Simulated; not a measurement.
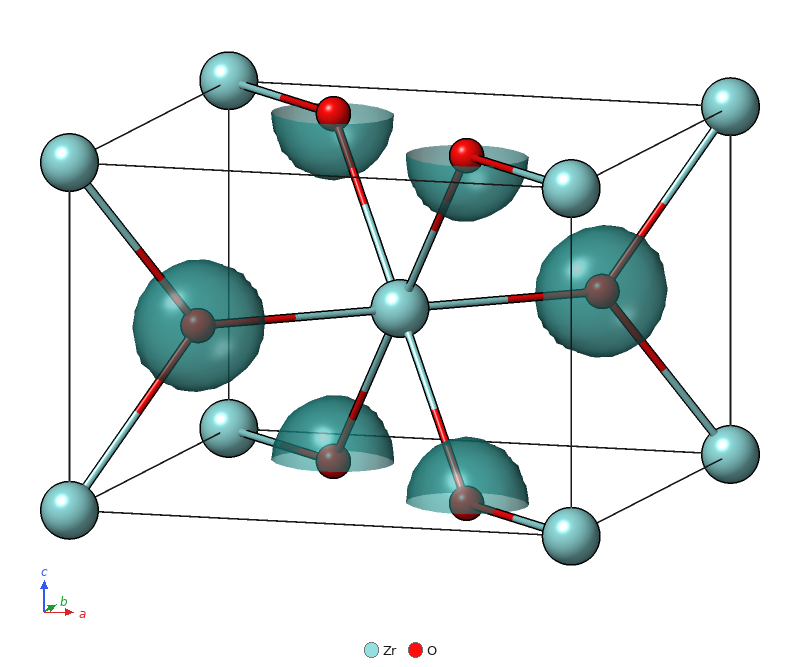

*ZrO2. Density of the Kohn–Sham states from −3.3 to −1.6 eV about the valence-band maximum (the middle third of the upper valence band), scaled to one electron a cell: teal surface at 0.06 1/Å³, in the conventional cell seen slightly off an axis.*

Space group P4_2/mnm; the calculation finds a residual pressure of about 3 GPa at this fixed cell. This isn't the usual form at ambient conditions. The cell comes from a database of computed structures, not from a measurement.

The calculation used DFT PBE, scalar-relativistic, plane waves, PAW.

The plotted fields are those of the smooth pseudo-waves, so they aren't physical inside the PAW spheres.

```yaml
crystal:
  lattice:
    - [4.86771, 0.00000, 0.00000]
    - [0.00000, 4.86771, 0.00000]
    - [0.00000, 0.00000, 3.25880]
  atoms:
    - { symbol: Zr, position: [0.00000, 0.00000, 0.00000] }
    - { symbol: Zr, position: [0.50000, 0.50000, 0.50000] }
    - { symbol: O, position: [0.69440, 0.30560, 0.00000] }
    - { symbol: O, position: [0.19440, 0.19440, 0.50000] }
    - { symbol: O, position: [0.80560, 0.80560, 0.50000] }
    - { symbol: O, position: [0.30560, 0.69440, 0.00000] }
```

Which atoms and orbitals make up these states?

Answer. Projected on a minimal set of atomic orbitals (Löwdin), they are O 2p (80 %) and Zr 4d (15 %). In space (atomic cells sized by Bader volumes) the density divides as O about 90 % and Zr about 10 %.

Of two timed runs behind this (inputs of 6 atoms), the shorter needed 6.2 s of wall time and the longer 40 s, on 2 threads of Arm Neoverse N1. Launch command: `dft run input.yaml --threads 2 --pin off --max-ram 4096MiB --backend cpu --events-out ev --progress --plain --runs-dir out`. The hosts were shared, and the program was a development build.
